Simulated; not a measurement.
SrMg₂Sb₂ (P-3m1, No. 164): the geometry relaxed with the program, DFT, PAW plane waves, pbe.

```
Mg Sb Sr
1.0
     4.74883    0.00000    0.00000
    -2.37442    4.11261    0.00000
     0.00000    0.00000    7.87486
Mg Sb Sr
2 2 1
Direct
  0.33333 0.66667 0.62755
  0.66667 0.33333 0.37245
  0.33333 0.66667 0.25631
  0.66667 0.33333 0.74369
  0.00000 0.00000 0.00000
```

### What will a dark-field STEM-like image along [210] show? Simulation: incoherent imaging, intensity Z^1.6 per atom, probe width 0.60 Å, thin sample. The probe carries 15 % of its weight in a tail 2.5 times as wide. The display is stretched by a gamma of 0.8; percentages refer to the linear signal.

The columns repeat on a rectangular net of 2.37 × 7.87 Å (plane group p2mm). The brightest columns hold 1 Sb per repeat; in falling brightness follow 1 Sr (about 60 %). Brightness is counted from the darkest point of the image. The Mg columns make no clear peak of their own: they are too faint or too near a brighter column. The closest visible columns (Sb and Sr) are 2.02 Å apart in projection. Along the beam the structure repeats every 8.23 Å (by the cell; the image doesn't show it).

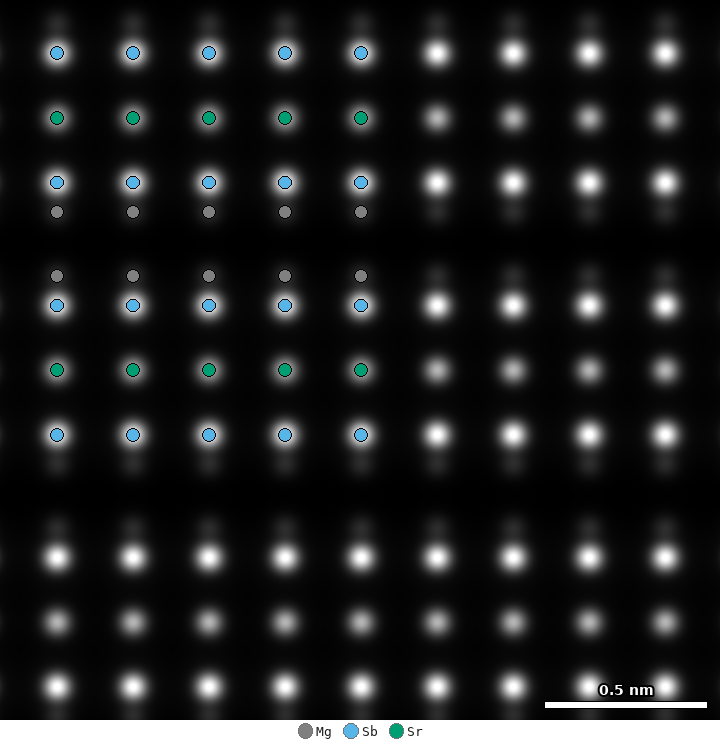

The simulated image, with the columns of the model marked in one corner.

The run behind this (5 atoms in its input) took 59 s of wall time on 2 threads of Arm Neoverse N1. Command: `dft run input.yaml --threads 2 --pin off --max-ram 2560MiB --backend cpu --events-out ev --progress --plain --runs-dir out`. The host was shared, so the time is rough. The program was a development build.
